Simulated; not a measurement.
# YAl3 (Pm-3m): equation of state

How stiff is YAl3 in PBE, and what volume does it want? The cell is scaled to several volumes.

All numbers are computed with an electronic-structure code; they aren't measurements. Logs are shortened: lines on timing, memory, paths and dates and some standing lists are left out, and cuts for length are marked.

### Step 1. The crystal as given

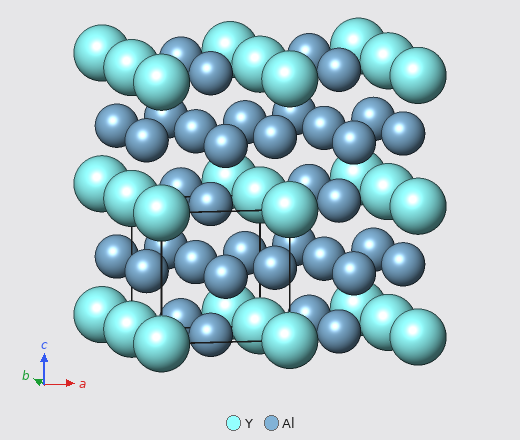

The structure, seen slightly off an axis (yttrium light teal, aluminium light blue).

The cell comes from a database or a generator and needn't be the stable form of this composition.

### Step 2. Single point, PBE, 17.91 Å³/atom (volume scaled by 0.94)

input.yaml reads:

```yaml
crystal:
  lattice:
    - [4.1534750371, 0.0, 0.0]
    - [0.0, 4.1534750371, 0.0]
    - [0.0, 0.0, 4.1534750371]
  atoms:
    - { symbol: "Y", position: [0.0, 0.0, 0.0] }
    - { symbol: Al, position: [0.5, 0.0, 0.5] }
    - { symbol: Al, position: [0.5, 0.5, 0.0] }
    - { symbol: Al, position: [0.0, 0.5, 0.5] }
hamiltonian:
  xc: pbe
  pseudopotentials: { kind: paw }
kpoints:
  mp_grid: { grid: [6, 6, 6] }
scf:
  occupations: { method: fermi_dirac, width: 0.05 }
output:
  forces: true
  stress: true
  eigenvalues: true
  write_density: true
  write_potential: true
  elf: true
  volumetric_format: npy
```

Potentials or basis: built-in PAW.

Run with:

```console
$ dft run input.yaml --threads 2 --pin off --max-ram 5120MiB --backend cpu --events-out ev --progress --plain --runs-dir out
```

Standard output:

```text
Warning: RAYON_NUM_THREADS=2 ignored (pool sized by the plan → 2); use --threads N
Engine: dft, aarch64-unknown-linux-gnu
Pseudopotentials: kind: paw
Pseudopotential: Y, paw, valence charge 11, recommended cutoff 420 eV (normal), Y.paw
Pseudopotential: Al, paw, valence charge 3, recommended cutoff 420 eV (normal), Al.paw
Functional definition: PBE
  parameter kappa = 0.804
  parameter beta = 0.06672455060314922
  exchange = pbe_x(kappa = kappa, mu = beta*pi^2/3)
  correlation = pbe_c(beta = beta)
Crystal: 4 atoms, lattice volume = 71.653 Å³
Basis set: ecut = 420 eV, 1365 PW (Γ), exchange–correlation on 60×60×60 points (8 copies of the dense FFT grid, shifted against one another)
Bands: 14, of which v1, the nominal top of the filled ones, is band 10 counted from 1 (9 counted from 0)
Symmetry: 48 space group operations
Space group: Pm-3m (ITA 221), of the structure as read, at distance tolerance 4.2e-5 Å
k-points: 20 of 216
Non-local potential: Y, projectors of the file, l = 0: 3, l = 1: 2, l = 2: 2, l = 3: 1
Non-local potential: Al, projectors of the file, l = 0: 2, l = 1: 2, l = 2: 1
PAW form: soft (Blöchl's): semilocal exchange-correlation on the pseudo side does not see the compensation charge
PAW one-centre angular grid: Y, 590 points (default); XC on 64 Gauss nodes
PAW one-centre angular grid: Al, 110 points (default); XC on 64 Gauss nodes
Initial density: superposition of atomic densities (neutral atoms: chi_scale 0, normalization atom), corrected by the library's trained network
Initial wavefunctions: pseudopotential atomic-orbital guess
Functional: x = pbe(κ = 0.804, μ = 0.2195149727645171), c = pbe(β = 0.06672455060314922)
SCF iter   1: F=—  HF=-5462.769862 eV  |F-HF|=—  |Δ(HF+E_count)|=         —  Δρ=1.73e-3  dr2=4.47e-3  ethr=1.77e-3  ⟨swp⟩=5.8  Hψ=1665  notcnv=0
preconditioner: auto → Kerker (q_TF=auto, 2.206 Å⁻¹)  [metal: Δε(μ)=0.061 eV  Ē_g=5.889 eV  σ=0.050 eV  W_gap=0.28  n_scr=18 (ndim 8)  ℏωp=15.2 eV  f_vac=0.000  D(μ)=1.52/eV (n_scr^D=6)]
SCF iter   2: F=—  HF=-5462.769022 eV  |F-HF|=—  |Δ(HF+E_count)|=   8.40e-4  Δρ=1.08e-3  dr2=1.73e-3  ethr=2.24e-5  ⟨swp⟩=1.4  Hψ=458  notcnv=0
SCF iter   3: F=—  HF=-5462.768586 eV  |F-HF|=—  |Δ(HF+E_count)|=   4.36e-4  Δρ=1.25e-4  dr2=1.53e-5  ethr=8.66e-6  ⟨swp⟩=2.0  Hψ=391  notcnv=0
SCF iter   4: F=—  HF=-5462.768730 eV  |F-HF|=—  |Δ(HF+E_count)|=   1.44e-4  Δρ=2.67e-5  dr2=4.71e-7  ethr=7.67e-8  ⟨swp⟩=2.2  Hψ=411  notcnv=0
iter 5 did not close the SCF: its close was put off for the readings that it lacked (scf_convergence_deferred on its scf_iter line)
SCF iter   5: F=-5462.768730 eV  HF=-5462.768730 eV  |F-HF|=5.62e-10  |Δ(HF+E_count)|=   7.79e-9  Δρ=5.35e-6  dr2=2.02e-8  ethr=2.35e-9  ⟨swp⟩=2.4  Hψ=395  notcnv=0
SCF iter   6: F=-5462.768730 eV  HF=-5462.768730 eV  |F-HF|=5.18e-11  |Δ(HF+E_count)|=   3.43e-9  Δρ=6.46e-7  dr2=1.95e-10  ethr=1.01e-10  ⟨swp⟩=4.8  Hψ=1407  notcnv=0
SCF 1 converged in 6 iterations: F = -5462.768730 eV  dr2 = 1.95e-10
SCF converged after 6 iterations
Free energy (F): -5462.768730 eV
Harris-Foulkes:  -5462.768730 eV  (|F-HF|=5.18e-11)
Internal energy: -5462.757263 eV  (E = F + TS)
E sigma→0 (E₀):  -5462.762997 eV
Entropy (-TS):   -0.011466 eV (-2.867 meV/atom)
Fermi energy:    9.944570 eV
--- Per-component energies (eV) ---
  E_band       = -61.159772
  E_kinetic    = 380.685879
  E_local      = -669.925050  (includes V_loc(G=0)·N_el)
  E_nonlocal   = 82.051255
  E_hartree    = 250.550578
  E_xc         = -295.536031
  E_vxc        = -290.054460  (∫ρ·V_xc dr)
  E_paw        = -4228.213522  (= ΣΔE_a)
  E_vpaw       = -65.018608  (= ΣTr[D̂ρ^β])
  E_aug_tail   = -0.000003  (compensation charges beyond the density's cutoff)
  E_ewald      = -982.370369
  E_smearing   = -0.011466  (= −TS)
  E_closure    = 0.000000  (closes the sum)
  Σ components = -5462.768730   (vs F -5462.768730, Δ=0.00e0)
--- Forces (eV/Å), atoms counted from 1 ---
  atom   1  Y     -0.00000000     0.00000000    -0.00000000
  atom   2  Al    -0.00000000    -0.00000000     0.00000000
  atom   3  Al     0.00000000    -0.00000000     0.00000000
  atom   4  Al     0.00000000    -0.00000000     0.00000000
  max |Σ_I F_I| component: 1.35e-30 eV/Å
--- Stress (GPa, compression-positive) ---
        6.648656       0.000000       0.000000
        0.000000       6.648656       0.000000
        0.000000      -0.000000       6.648656
  P = ⅓ Tr σ = 6.6487 GPa (66.487 kbar)
--- Band table (eV; the first three rows and the last of 20) ---
  k-point 0: bands = ["-31.7104", "-11.8824", "-11.8824", "-11.8824", "0.1802", "6.8686", "6.8686", "8.3779", "8.3779", "8.3779", "11.5714", "11.5714", "11.5714", "11.5807"]
  k-point 1: bands = ["-31.7092", "-11.9153", "-11.8797", "-11.8797", "0.4560", "5.8132", "7.0712", "8.2803", "8.2803", "8.9561", "11.3363", "11.3363", "11.6907", "12.5251"]
  k-point 2: bands = ["-31.7069", "-11.9800", "-11.8741", "-11.8741", "1.2416", "4.1119", "7.6210", "8.0649", "8.0649", "10.2181", "11.0899", "11.1935", "11.1935", "11.9667"]
  k-point 19: bands = ["-31.6974", "-11.9699", "-11.9699", "-11.9699", "4.8234", "4.8234", "4.8234", "5.5323", "7.6400", "7.6400", "7.6400", "11.7826", "13.8026", "13.8026"]
```

Wall time 1 s (2 threads of Arm Neoverse V1, shared host); peak memory 0.32 GiB.

What came out:

| Item | Value |
| --- | --- |
| Free energy | -5462.7687 eV |
| Pressure | 6.6 GPa |
| Band gap on the k mesh | none (metal or under the smearing width) |

### Step 3. Single point, PBE, 18.29 Å³/atom (volume scaled by 0.96)

input.yaml, as its differences from that of step 2:

```diff
@@ -2,5 +2,5 @@
   lattice:
-    - [4.1534750371, 0.0, 0.0]
-    - [0.0, 4.1534750371, 0.0]
-    - [0.0, 0.0, 4.1534750371]
+    - [4.182725825, 0.0, 0.0]
+    - [0.0, 4.182725825, 0.0]
+    - [0.0, 0.0, 4.182725825]
   atoms:
```

Potentials or basis: built-in PAW.

Run with:

```console
$ dft run input.yaml --threads 2 --pin off --max-ram 5120MiB --backend cpu --events-out ev --progress --plain --runs-dir out
```

Run time: 1 s. Hardware: 2 threads of Arm Neoverse V1, shared host; peak memory 0.32 GiB.

Results (log left out):

| Quantity | Value |
| --- | --- |
| Free energy | -5462.8219 eV |
| Pressure | 4.6 GPa |
| Band gap on the k mesh | none (metal or under the smearing width) |

### Step 4. Single point, PBE, 18.68 Å³/atom (volume scaled by 0.98)

input.yaml, as its differences from that of step 3:

```diff
@@ -2,5 +2,5 @@
   lattice:
-    - [4.182725825, 0.0, 0.0]
-    - [0.0, 4.182725825, 0.0]
-    - [0.0, 0.0, 4.182725825]
+    - [4.2115731216, 0.0, 0.0]
+    - [0.0, 4.2115731216, 0.0]
+    - [0.0, 0.0, 4.2115731216]
   atoms:
```

Run with:

```console
$ dft run input.yaml --threads 2 --pin off --max-ram 5120MiB --backend cpu --events-out ev --progress --plain --runs-dir out
```

Run time: 1.1 s. Hardware: 2 threads of Arm Neoverse V1, shared host; peak memory 0.32 GiB.

The run converged. Its results:

| Property | Result |
| --- | --- |
| Free energy | -5462.8564 eV |
| Pressure | 2.7 GPa |
| Band gap on the k mesh | none (metal or under the smearing width) |

### Step 5. Single point, PBE, 19.06 Å³/atom

input.yaml, as its differences from that of step 4:

```diff
@@ -2,5 +2,5 @@
   lattice:
-    - [4.2115731216, 0.0, 0.0]
-    - [0.0, 4.2115731216, 0.0]
-    - [0.0, 0.0, 4.2115731216]
+    - [4.24003056, 0.0, 0.0]
+    - [0.0, 4.24003056, 0.0]
+    - [0.0, 0.0, 4.24003056]
   atoms:
```

Run with:

```console
$ dft run input.yaml --threads 2 --pin off --max-ram 5120MiB --backend cpu --events-out ev --progress --plain --runs-dir out
```

It took 1.1 s on 2 threads of Arm Neoverse V1, shared host; peak memory 0.32 GiB.

Results (log left out):

* Free energy: -5462.8747 eV
* Pressure: 1.1 GPa
* Band gap on the k mesh: none (metal or under the smearing width)

### Step 6. Single point, PBE, 19.44 Å³/atom (volume scaled by 1.02)

input.yaml, as its differences from that of step 5:

```diff
@@ -2,5 +2,5 @@
   lattice:
-    - [4.24003056, 0.0, 0.0]
-    - [0.0, 4.24003056, 0.0]
-    - [0.0, 0.0, 4.24003056]
+    - [4.2681110509, 0.0, 0.0]
+    - [0.0, 4.2681110509, 0.0]
+    - [0.0, 0.0, 4.2681110509]
   atoms:
@@ -21,5 +21 @@
   eigenvalues: true
-  write_density: true
-  write_potential: true
-  elf: true
-  volumetric_format: npy
```

Potentials or basis: built-in PAW.

Run with:

```console
$ dft run input.yaml --threads 2 --pin off --max-ram 5120MiB --backend cpu --events-out ev --progress --plain --runs-dir out
```

It took 0.88 s on 2 threads of Arm Neoverse V1, shared host; peak memory 0.32 GiB.

Results (log left out):

```
Free energy            : -5462.8788 eV
Pressure               : -0.3 GPa
Band gap on the k mesh : none (metal or under the smearing width)
```

### Step 7. Single point, PBE, 19.82 Å³/atom (volume scaled by 1.04)

input.yaml, as its differences from that of step 6:

```diff
@@ -2,5 +2,5 @@
   lattice:
-    - [4.2681110509, 0.0, 0.0]
-    - [0.0, 4.2681110509, 0.0]
-    - [0.0, 0.0, 4.2681110509]
+    - [4.2958268343, 0.0, 0.0]
+    - [0.0, 4.2958268343, 0.0]
+    - [0.0, 0.0, 4.2958268343]
   atoms:
@@ -21 +21,5 @@
   eigenvalues: true
+  write_density: true
+  write_potential: true
+  elf: true
+  volumetric_format: npy
```

Run with:

```console
$ dft run input.yaml --threads 2 --pin off --max-ram 5120MiB --backend cpu --events-out ev --progress --plain --runs-dir out
```

It took 1.1 s on 2 threads of Arm Neoverse V1, shared host; peak memory 0.32 GiB.

It converged, with:

- Free energy: -5462.8699 eV
- Pressure: -1.6 GPa
- Band gap on the k mesh: none (metal or under the smearing width)

### Step 8. Single point, PBE, 20.20 Å³/atom (volume scaled by 1.06)

input.yaml, as its differences from that of step 7:

```diff
@@ -2,5 +2,5 @@
   lattice:
-    - [4.2958268343, 0.0, 0.0]
-    - [0.0, 4.2958268343, 0.0]
-    - [0.0, 0.0, 4.2958268343]
+    - [4.3231895264, 0.0, 0.0]
+    - [0.0, 4.3231895264, 0.0]
+    - [0.0, 0.0, 4.3231895264]
   atoms:
@@ -21,5 +21 @@
   eigenvalues: true
-  write_density: true
-  write_potential: true
-  elf: true
-  volumetric_format: npy
```

Run with:

```console
$ dft run input.yaml --threads 2 --pin off --max-ram 5120MiB --backend cpu --events-out ev --progress --plain --runs-dir out
```

Run time: 1.1 s. Hardware: 2 threads of Arm Neoverse V1, shared host; peak memory 0.32 GiB.

The run converged. Its results:

| Quantity | Value |
| --- | --- |
| Free energy | -5462.8492 eV |
| Pressure | -2.8 GPa |
| Band gap on the k mesh | none (metal or under the smearing width) |

### Step 9. Equation of state, PBE

Potentials or basis: built-in PAW.

This step only gathers the single runs of the series.

Results:

* Equilibrium volume: 19.36 Å³/atom
* Bulk modulus: 71 GPa
* Pressure derivative of the bulk modulus: 4.9

Energy against volume, from the lowest point:
| volume (Å³/atom) | energy (meV/atom) |
| --- | --- |
| 17.913 | 27.51 |
| 18.294 | 14.22 |
| 18.676 | 5.59 |
| 19.057 | 1.02 |
| 19.438 | 0.00 |
| 19.819 | 2.21 |
| 20.200 | 7.39 |

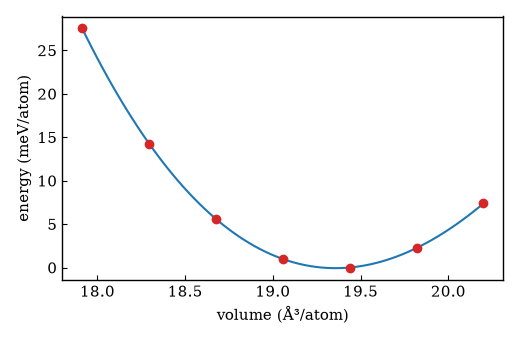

Energy against volume with the fitted curve.
